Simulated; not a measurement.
Take the following structure.

```yaml
crystal:
  lattice:
    - [5.72926, 0.00000, 0.00000]
    - [0.00000, 3.30779, 0.00000]
    - [0.00000, 0.00000, 4.98288]
  atoms:
    - { symbol: Mg, position: [0.33333, 0.00000, 0.99784] }
    - { symbol: Mg, position: [0.16667, 0.50000, 0.49784] }
    - { symbol: O, position: [0.39879, 0.00000, 0.59756] }
    - { symbol: O, position: [0.16667, 0.50000, 0.09756] }
    - { symbol: Mg, position: [0.83333, 0.50000, 0.99784] }
    - { symbol: Mg, position: [0.66667, 0.00000, 0.49784] }
    - { symbol: O, position: [0.89879, 0.50000, 0.59756] }
    - { symbol: O, position: [0.66667, 0.00000, 0.09756] }
```

> Characterise the structure given above.

The structure is one of MgO. The structure has Cm (No. 8) symmetry and a base-centred monoclinic lattice. There are 8 atoms in the cell: 4 Mg, 4 O. The polyhedra are MgO4 tetrahedra; they share corners. Around each Mg lie four O in a distorted tetrahedral arrangement at 1.61 to 2.18 Å. O bonds to four Mg in a distorted tetrahedral arrangement at 1.61 to 2.18 Å. The bonds build a three-dimensional framework.

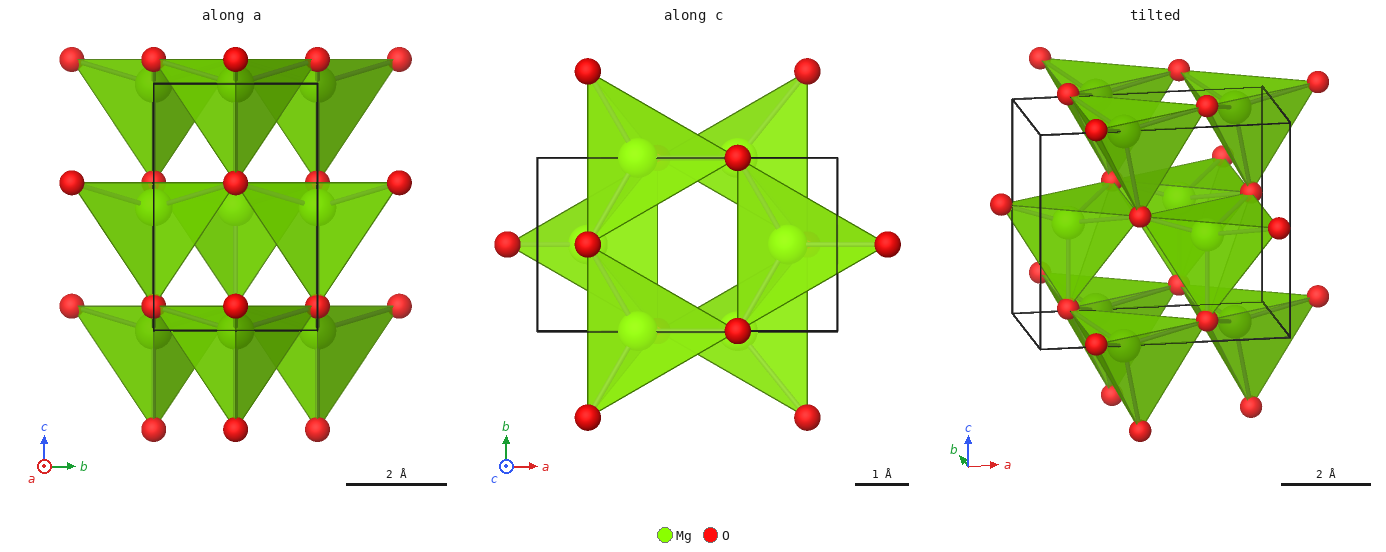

Shown here is a polyhedral view of the crystal, taken along the a axis, along the c axis and slightly off an axis. The box is the conventional unit cell; atoms on or close to its faces, edges and corners are drawn wherever they repeat. Some neighbours outside the box are added. Colours: magnesium green, oxygen red.

The model was built from a structure listed in the Materials Project. The cell was then strained or its atoms displaced on purpose. The program was used for an electronic-structure calculation on it.

At this level of theory the cell isn't at rest (compressed, at 10 GPa and force components up to 8.5 eV/Å), so its distances can differ from those at equilibrium, the more so the softer the solid.

The PBEsol single point behind this (4 atoms in its input) took 20 s on one thread (processor not recorded). Launch command: `dft run input.yaml --threads 1 --pin off --max-ram 1331MiB --backend cpu --events-out ev --progress --plain --runs-dir out`. The program was a development build.
